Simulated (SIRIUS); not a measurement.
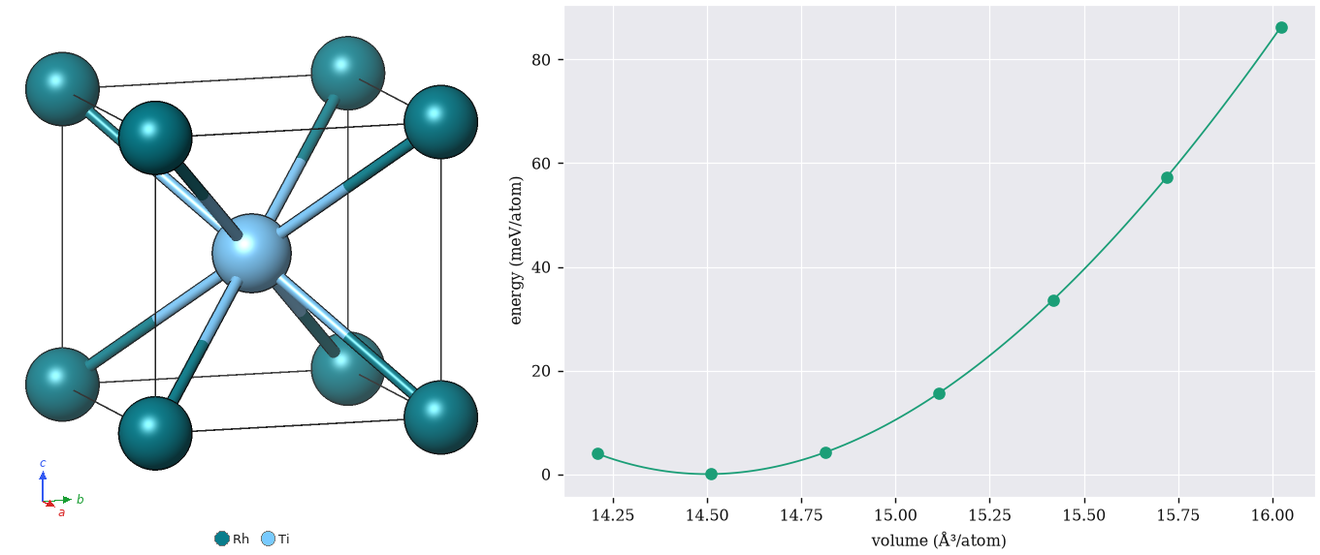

The picture above shows the energy against volume for TiRh, space group Pm-3m (No. 221). The conventional cell is drawn beside the plot.

Cell as given: a = 3.115 Å, b = 3.115 Å, c = 3.115 Å, α = 90.00°, β = 90.00°, γ = 90.00°; 2 atoms.

Computed with SIRIUS 7.10.0: plane-wave DFT, no spin polarisation; energies at scaled volumes of the given cell, shape and fractions fixed, counted from the fit's minimum, third-order Birch-Murnaghan fit. Level: PBEsol.

k mesh 9×9×9; occupations Fermi–Dirac; smearing width 0.05 eV; potentials dojo sr pbesol 0.4.1 standard; wave cutoff 1202 eV; density cutoff 4809 eV.

This calculation gives: equilibrium volume 14.50 Å³/atom and bulk modulus 208 GPa.

Now Rh is replaced by Ru on all its sites, which gives TiRu in the same structure. The second calculation uses wave cutoff 1151.586 eV. What happens?

The equilibrium volume falls from 14.50 to 14.15 Å³/atom (−2.4 %) and the bulk modulus rises from 208 to 236 GPa (+13 %).

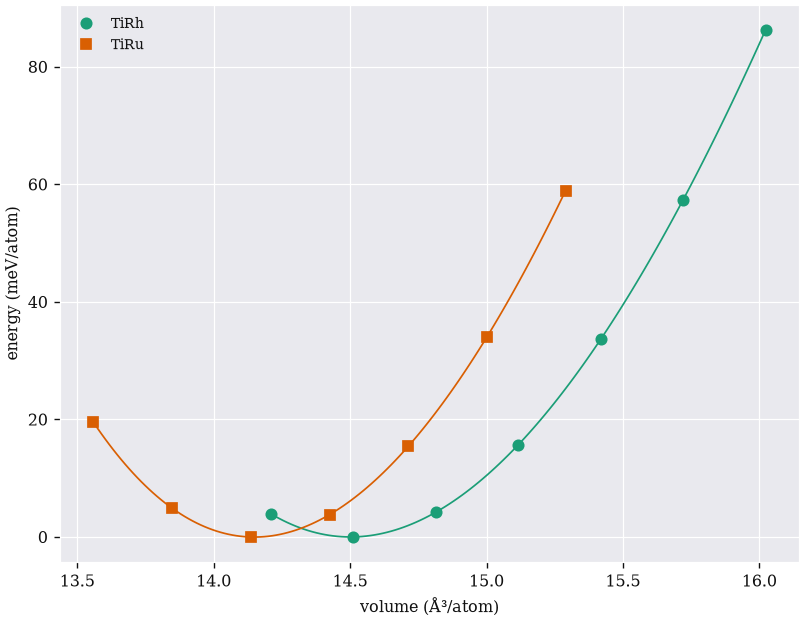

The two results together.

V0 and the bulk modulus come from third-order Birch–Murnaghan fits.

Run times: of two timed runs behind this (PBEsol equation of state; inputs of 2 atoms), the shorter needed 4.8 min of wall time and the longer 7 min, on one thread of Arm Neoverse V1 or Arm Neoverse V2. The hosts were shared, so the times are rough.
